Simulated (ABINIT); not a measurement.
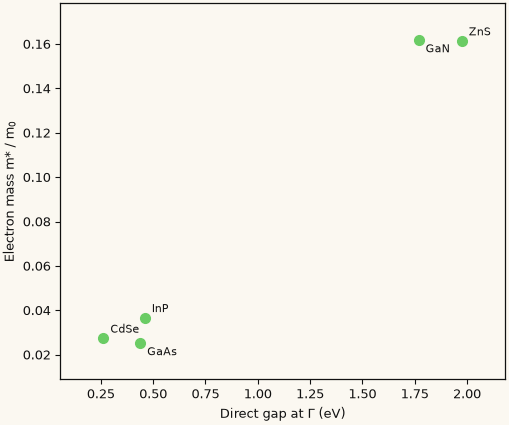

Electron mass at the conduction-band bottom at Γ (harmonic mean of the principal masses, from density-functional perturbation theory in ABINIT) against the direct gap on the same cell, functional and potentials, for zincblende compounds. No spin polarisation, no spin-orbit coupling; potentials: JTH PAW LDA v2.0, PseudoDojo NC SR LDA v0.4.1 standard and PseudoDojo NC SR PBEsol v0.4.1 standard.

How does the electron mass follow the gap?

Answer. The two-band k·p rule m0/m* = 1 + Ep/Eg turns each pair into an energy Ep: CdSe 9.3, GaAs 16.8, InP 12.1, GaN 9.2 and ZnS 10.3 eV, with a median of 10.3 eV. Ep varies from compound to compound, so the gap fixes the mass only roughly.

| compound | functional | a (Å) | gap at Γ (eV) | m*/m0 |
| --- | --- | --- | --- | --- |
| CdSe | LDA | 6.141 | 0.262 | 0.0274 |
| GaAs | PBEsol | 5.654 | 0.438 | 0.0254 |
| InP | LDA | 5.869 | 0.460 | 0.037 |
| GaN | LDA | 4.507 | 1.769 | 0.162 |
| ZnS | PBEsol | 5.404 | 1.975 | 0.161 |

This Ep is only what the two-band rule gives at this level of theory; tabulated Kane energies are larger. An understated gap makes such a mass too light. Spin-orbit coupling is left out, which matters for In, Se and As. The usual form of CdSe is wurtzite, though both occur. InP: the cell was built from a pattern and not relaxed, so its bond lengths can be off. The usual form of GaN is wurtzite.

Cost: 10 timed runs behind this (inputs of 2 atoms) needed 10 to 92 s of wall time each (median 34 s), on one thread of various Arm Neoverse and Intel Xeon processors. Among them: LDA single point (3 runs), 12 to 23 s each; PBEsol single point (2 runs), 44 to 51 s each. Launch command: `abinit run.abi > log 2>&1`. This isn't a like-for-like benchmark. The hosts were shared with other jobs, which can slow a run.
